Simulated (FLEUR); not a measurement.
# A series of single points on BeTe

System: BeTe (F-43m, 2 atoms in the cell).
Method: Kohn-Sham DFT of a periodic cell, PBEsol, all-electron, no spin polarisation (FLEUR MaX-R8.1 (later development tree)).

The 7 runs differ only in the geometry, by an even scaling of the cell at fixed fractional positions. The structure derives from an entry of the Crystallography Open Database.

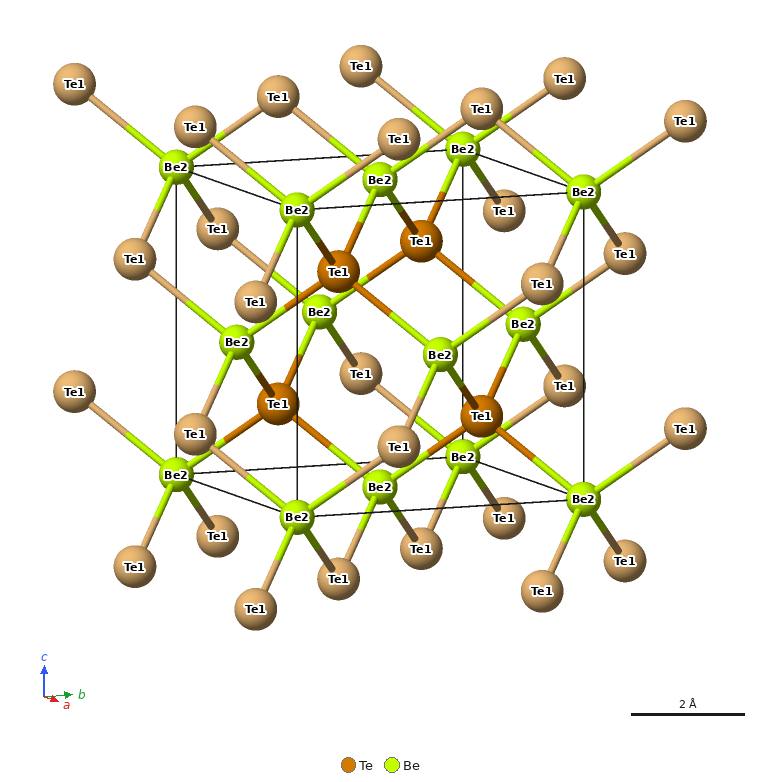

Figure 1. The structure of run 4 (ball-and-stick view of the cell 4 times as large as that of the calculation, set on its symmetry axes, seen slightly off an axis; neighbours outside the cell are drawn fainter; atoms are numbered from 1 in the order of the input). An atom can appear more than once, as a periodic image.

## Input of run 4
```
<?xml version="1.0" encoding="UTF-8" standalone="no"?>
<fleurInput fleurInputVersion="0.39">
   <comment>
      BeTe                                                                                                
   </comment>
   <calculationSetup>
      <cutoffs Kmax="4.21" Gmax="13.1" GmaxXC="13.1" numbands="0"/>
      <scfLoop itmax="60" minDistance="0.00001" maxIterBroyd="15" imix="Anderson" alpha="0.05" precondParam="0.0" spinf="2.0" sdNocoIR="T"/>
      <coreElectrons ctail="T" frcor="F" kcrel="0" coretail_lmax="0"/>
      <xcFunctional name="PBEs" relativisticCorrections="F"/>
      <magnetism jspins="1"/>
      <soc l_soc="F" theta="0.0" phi="0.0" spav="F"/>
      <expertModes spex="0" secvar="F"/>
      <geometryOptimization l_f="F" forcealpha="1.0" forcemix="BFGS" epsdisp="0.00001" epsforce="0.00001"/>
      <ldaU l_linMix="F" mixParam="0.05" spinf="1.0"/>
   </calculationSetup>
   <cell>
      <bzIntegration valenceElectrons="26.0" mode="hist" fermiSmearingEnergy="0.00183747">
         <kPointListSelection listName="default-1"/>
         <!-- k-points included here -->
         <xi:include xmlns:xi="http://www.w3.org/2001/XInclude" href="kpts.xml"> </xi:include>
      </bzIntegration>
      <!-- symmetry operations included here -->
      <xi:include xmlns:xi="http://www.w3.org/2001/XInclude" href="sym.xml"> </xi:include>
      <bulkLattice scale="1.0">
         <bravaisMatrix>
            <row-1>    0.0000000000000000     5.2345413651419994     5.2345413651419994</row-1>
            <row-2>    5.2345413651419994     0.0000000000000000     5.2345413651419994</row-2>
            <row-3>    5.2345413651419994     5.2345413651419994     0.0000000000000000</row-3>
         </bravaisMatrix>
      </bulkLattice>
   </cell>
   <atomSpecies>
      <species name="Tellurium (Te)" element="Te" atomicNumber="52">
         <mtSphere radius="2.36" gridPoints="807" logIncrement="0.016"/>
         <atomicCutoffs lmax="10" lnonsphr="10"/>
         <electronConfig flipSpins="F">
            <coreConfig>(1s1/2) (2s1/2) (2p1/2) (2p3/2) (3s1/2) (3p1/2) (3p3/2) (4s1/2) (3d3/2) (3d5/2)</coreConfig>
            <valenceConfig>(4p1/2) (4p3/2) (5s1/2) (4d3/2) (4d5/2) (5p1/2) (5p3/2)</valenceConfig>
            <stateOccupation state="(5p1/2)" spinUp="0.666667" spinDown="0.666667"/>
            <stateOccupation state="(5p3/2)" spinUp="1.333333" spinDown="1.333333"/>
         </electronConfig>
         <energyParameters s="5" p="5" d="5" f="4"/>
         <lo type="SCLO" l="1" n="4" eDeriv="0"/>
         <lo type="SCLO" l="1" n="4" eDeriv="1"/>
         <lo type="SCLO" l="2" n="4" eDeriv="0"/>
         <lo type="SCLO" l="2" n="4" eDeriv="1"/>
         <lo type="SCLO" l="0" n="5" eDeriv="2"/>
         <lo type="SCLO" l="3" n="4" eDeriv="2"/>
      </species>
      <species name="Beryllium (Be)" element="Be" atomicNumber="4">
         <mtSphere radius="1.71" gridPoints="583" logIncrement="0.017"/>
         <atomicCutoffs lmax="8" lnonsphr="8"/>
         <electronConfig flipSpins="F">
            <coreConfig></coreConfig>
            <valenceConfig>(1s1/2) (2s1/2)</valenceConfig>
         </electronConfig>
         <energyParameters s="2" p="2" d="3" f="4"/>
         <lo type="SCLO" l="0" n="1" eDeriv="0"/>
         <lo type="SCLO" l="1" n="2" eDeriv="2"/>
         <lo type="SCLO" l="2" n="3" eDeriv="2"/>
      </species>
   </atomSpecies>
   <atomGroups>
      <atomGroup species="Tellurium (Te)">
         <relPos label="                   1">-1.000/4.000 -1.000/4.000 -1.000/4.000</relPos>
         <force calculate="T" relaxXYZ="TTT"/>
      </atomGroup>
      <atomGroup species="Beryllium (Be)">
         <relPos label="                   2">.0000000000 .0000000000 .0000000000</relPos>
         <force calculate="T" relaxXYZ="TTT"/>
      </atomGroup>
   </atomGroups>
   <output dos="F" band="F" slice="F">
      <checks vchk="F" cdinf="F"/>
      <bandDOS minEnergy="-.5*Htr" maxEnergy="0.5*Htr" sigma="0.015" storeEVData="T"/>
      <vacuumDOS vacdos="F" integ="F" star="F" nstars="0" locx1="0.0" locy1="0.0" locx2="0.0" locy2="0.0" nstm="0" tworkf="0.0"/>
      <unfoldingBand unfoldBand="F" supercellX="1" supercellY="1" supercellZ="1"/>
      <plotting iplot="0" polar="F">
         <plot TwoD="T" vec1="  1.0  0.0  0.0" vec2="  0.0  1.0  0.0" vec3="  0.0  0.0  1.0" zero="  0.0  0.0  0.0" file="plot"/>
      </plotting>
      <chargeDensitySlicing numkpt="0" minEigenval="0.0" maxEigenval="0.0" nnne="0" pallst="F"/>
      <specialOutput eonly="F"/>
      <moessbauerParams electricFieldGradient="T" isomerShift="T" coreHyperfine="T" valenceHyperfine="T"/>
      <magneticCircularDichroism mcd="F" energyLo="-10.0" energyUp="0.0"/>
   </output>
  <!-- We include the file relax.xml here to enable relaxations (see documentation) -->
  <xi:include xmlns:xi="http://www.w3.org/2001/XInclude" href="relax.xml"> <xi:fallback/> </xi:include>
</fleurInput>
```

Command:
```bash
inpgen -f crystal.txt -profile fastHighL; fleur_MPI
```

Lattice vectors (Å) and fractional positions of run 4:
```
   0.000000    2.770000    2.770000
   2.770000    0.000000    2.770000
   2.770000    2.770000    0.000000
Te  0.750000  0.750000  0.750000
Be  0.000000  0.000000  0.000000
```

Run 2 has the same physical settings and fractional positions; its lattice vectors (Å) are:
```
   0.000000    2.732563    2.732563
   2.732563    0.000000    2.732563
   2.732563    2.732563    0.000000
```

## Results, with one run withheld

| run | volume per atom (Å³) | free energy per atom, from the lowest run given (meV) | gap on the mesh (eV) |
| --- | --- | --- | --- |
| 1 | 19.979 | 41.15 | 1.58 |
| 2 | 20.404 | ? | ? |
| 3 | 20.829 | 12.86 | 1.69 |
| 4 | 21.254 | 5.03 | 1.75 |
| 5 | 21.679 | 0.86 | 1.80 |
| 6 | 22.104 | 0.00 | 1.84 |
| 7 | 22.529 | 2.18 | 1.89 |

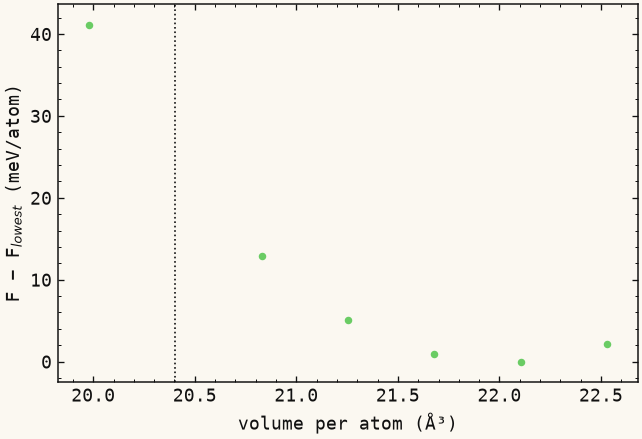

Figure 2. Free energy per atom of the runs given; the dotted line marks run 2.

What should run 2 give?

A cubic polynomial in V^(−2/3) (the Birch–Murnaghan form), fitted to the 6 runs given, misses them by at most 0.01 meV per atom. With x = V^(−2/3) − 0.12986 Å⁻², it reads F = 3.5474 + 2883 x + 5.7449e+05 x² + 2.4311e+05 x³ (meV per atom). At run 2 it gives 24.76 meV per atom, and the run itself gives 24.76. The fit has its minimum at 22.005 Å³ per atom, where V d²F/dV² gives 60.1 GPa: the bulk modulus at this level, since symmetry fixes the shape and the positions. The gap on the mesh goes, without turning, from 1.58 eV in run 1 to 1.89 eV in run 7; run 2 has 1.64 eV. These are gaps of this functional on this mesh, which can miss the band edges; they aren't the measured gap.

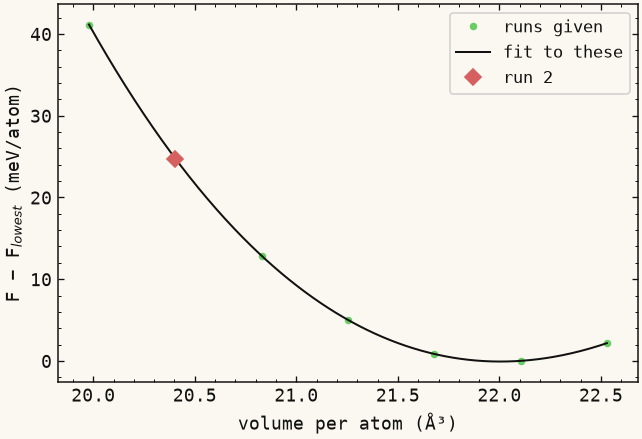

Figure 3. The fit and the withheld run.

## End of the output (run 2)
```
[...]

 Iteration:     7   Distance:       0.06472736 me/bohr^3
Nuclear radius smaller than smallest radial mesh point for atom type 2 -- skipping its core isomer shift
Nuclear radius smaller than smallest radial mesh point for atom type 2 -- skipping its isomer shift

 Iteration:     8   Distance:       0.01450793 me/bohr^3
Nuclear radius smaller than smallest radial mesh point for atom type 2 -- skipping its core isomer shift
Nuclear radius smaller than smallest radial mesh point for atom type 2 -- skipping its isomer shift

 Iteration:     9   Distance:       0.00252217 me/bohr^3
Nuclear radius smaller than smallest radial mesh point for atom type 2 -- skipping its core isomer shift
Nuclear radius smaller than smallest radial mesh point for atom type 2 -- skipping its isomer shift

 Iteration:    10   Distance:       0.00155691 me/bohr^3
Nuclear radius smaller than smallest radial mesh point for atom type 2 -- skipping its core isomer shift
Nuclear radius smaller than smallest radial mesh point for atom type 2 -- skipping its isomer shift

 Iteration:    11   Distance:       0.00015400 me/bohr^3
Nuclear radius smaller than smallest radial mesh point for atom type 2 -- skipping its core isomer shift
Nuclear radius smaller than smallest radial mesh point for atom type 2 -- skipping its isomer shift

 Iteration:    12   Distance:       0.00015599 me/bohr^3
Nuclear radius smaller than smallest radial mesh point for atom type 2 -- skipping its core isomer shift
Nuclear radius smaller than smallest radial mesh point for atom type 2 -- skipping its isomer shift

 Iteration:    13   Distance:       0.00001627 me/bohr^3
Nuclear radius smaller than smallest radial mesh point for atom type 2 -- skipping its core isomer shift
Nuclear radius smaller than smallest radial mesh point for atom type 2 -- skipping its isomer shift

 Iteration:    14   Distance:       0.00000114 me/bohr^3

 ********************************************************************
 Run finished successfully
 Stop message:
   all done
 ********************************************************************
```

Wall-clock times with 2 atoms in the input: PBEsol equation of state (6 runs), 40 to 48 s each; PBEsol single point, 44 s. They ran on one thread of Arm Neoverse V2. This isn't a like-for-like benchmark. The hosts were shared, so the times are rough.
